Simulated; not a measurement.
TaN: several calculations on one system

## 1. Vibrations

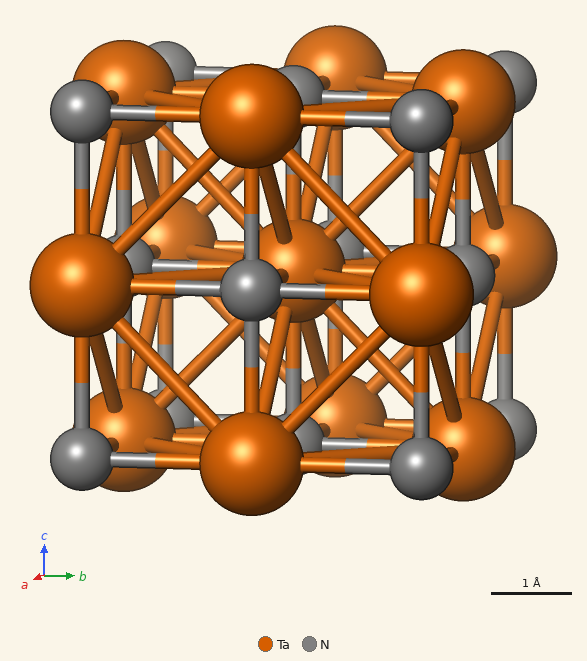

Lattice vibrations of solid TaN relaxed at 4 GPa, space group Fm-3m (No. 225), at the zone centre. The picture is a ball-and-stick view of the conventional cell (4 times the calculation's cell), seen slightly off an axis. Lengths and directions refer to the drawn axes.

The calculation used DFT PBE, scalar-relativistic, plane waves, PAW. Set-up: plane-wave cutoff 420 eV; k-point mesh 16 × 16 × 16; occupations fermi dirac; smearing width 0.15 eV; target pressure 4 GPa; no spin polarisation.

The frequencies depend somewhat on the k-mesh and the smearing.

### Which optical modes does it have, at what frequencies, and is it stable there?

The calculation's cell holds 2 atoms, so there are 3 optical modes, in 1 level. The optical modes span T₁u. No level is unstable.

```tsv
level	symmetry	frequency (cm⁻¹)	activity
1	T₁u	398	infrared-active
```

In this calculation the crystal has no gap, so free carriers would screen its infrared response.

The displacement patterns (one member of each degenerate set):

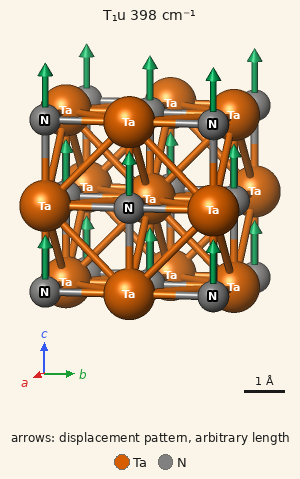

## 2. One mode

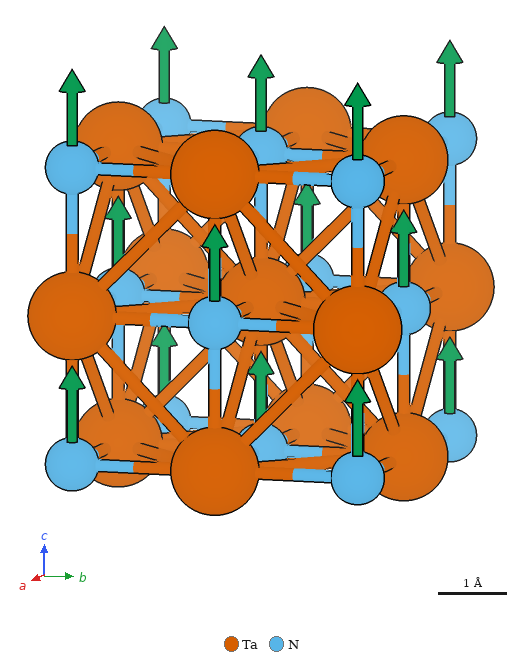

One vibrational mode of crystalline TaN relaxed at −1 GPa at the zone centre. The green arrows give the relative displacements of the atoms. The picture is a ball-and-stick view of the conventional cell (4 times the calculation's cell), seen slightly off an axis. Lengths and directions refer to the drawn axes.

Method: DFT PBE, scalar-relativistic, plane waves, PAW.

Input file:
```yaml
crystal:
  lattice:
    - [0.0, 2.2114440411, 2.2114440411]
    - [2.2114440411, 0.0, 2.2114440411]
    - [2.2114440411, 2.2114440411, 0.0]
  atoms:
    - { symbol: Ta, position: [0.5, 0.5, 0.5] }
    - { symbol: "N", position: [0.0, 0.0, 0.0] }
basis:
  ecutwfc: 420
kpoints:
  mp_grid: { grid: [16, 16, 16] }
hamiltonian:
  xc: pbe
scf:
  occupations: { method: fermi_dirac, width: 0.15 }
output:
  eigenvalues: true
phonons:
  method: dfpt
  eigenvectors: true
```

Command:
```bash
dft run input.yaml --threads 1 --pin off --max-ram 3072MiB --backend cpu --events-out ev --progress --plain --runs-dir out
```

The frequencies depend somewhat on the k-mesh and the smearing.

Give the symmetry, activity and frequency of this mode.

Answer. This is the T₁u mode (triply degenerate; one member of the set is drawn) at 378 cm⁻¹, the only optical level, infrared-active by symmetry. The N sublattice moves against the Ta sublattice, along c; it stretches short N–Ta bonds (2.21 Å); the kinetic energy is shared as N 93 %, Ta 7 %. In this calculation the crystal has no gap, so free carriers would screen its infrared response.

## 3. One mode

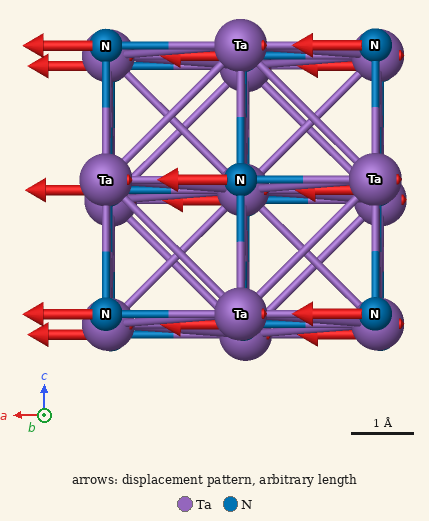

One vibrational mode of crystalline TaN relaxed at −3 GPa at the zone centre. The red arrows are the displacements of the atoms (eigenvector over the root of the mass), of arbitrary overall length and sign. Style: ball-and-stick. Shown: the conventional cell (4 times the calculation's cell), from a free direction. Lengths and directions refer to the drawn axes.

These are results of an electronic-structure code, DFT PBEsol, scalar-relativistic, plane waves, PAW, not measurements. Set-up: plane-wave cutoff 420 eV; k-point mesh 16 × 16 × 16; occupations fermi dirac; smearing width 0.15 eV; target pressure -3 GPa; no spin polarisation.

The frequencies depend somewhat on the k-mesh and the smearing.

Question: Give the symmetry, activity and frequency of this mode.

Answer: This is the T₁u mode (triply degenerate; one member of the set is drawn) at 399 cm⁻¹, the only optical level, infrared-active by symmetry. The N sublattice moves against the Ta sublattice, along a; it stretches short N–Ta bonds (2.19 Å); the kinetic energy is shared as N 93 %, Ta 7 %. In this calculation the crystal has no gap, so free carriers would screen its infrared response.

## 4. Softest mode

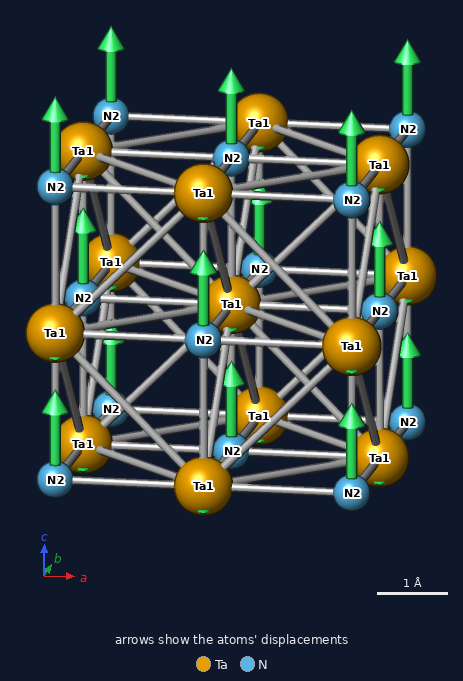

The lowest optical mode of a crystal of TaN relaxed at 12 GPa, space group Fm-3m (No. 225), at the zone centre. The green arrows give the relative displacements of the atoms. The picture is a ball-and-stick view of the conventional cell (4 times the calculation's cell), seen slightly off an axis. Lengths and directions refer to the drawn axes.

These are results of an electronic-structure code, DFT PBE, scalar-relativistic, plane waves, PAW, not measurements. (plane-wave cutoff 420 eV; k-point mesh 16 × 16 × 16; occupations fermi dirac; smearing width 0.15 eV; target pressure 12 GPa; no spin polarisation)

The frequencies depend somewhat on the k-mesh and the smearing.

### Is this crystal at a minimum with respect to the drawn distortion?

Yes: this softest mode has a real frequency, and so have all others here. That speaks for this wave vector alone: the rest of the zone isn't judged here. This is the T₁u mode (triply degenerate; one member of the set is drawn) at 426 cm⁻¹, the only optical level, infrared-active by symmetry. The N sublattice moves against the Ta sublattice, along c; it stretches short N–Ta bonds (2.18 Å); the kinetic energy is shared as N 93 %, Ta 7 %. In this calculation the crystal has no gap, so free carriers would screen its infrared response.

Wall time of the runs: PBEsol phonon run, 28 s; PBE phonon run (3 runs), 28 to 29 s each. They ran on one thread of Arm Neoverse V2. Each time covers all that its run computed. The hosts were shared, so the times are rough. The program was a development build.
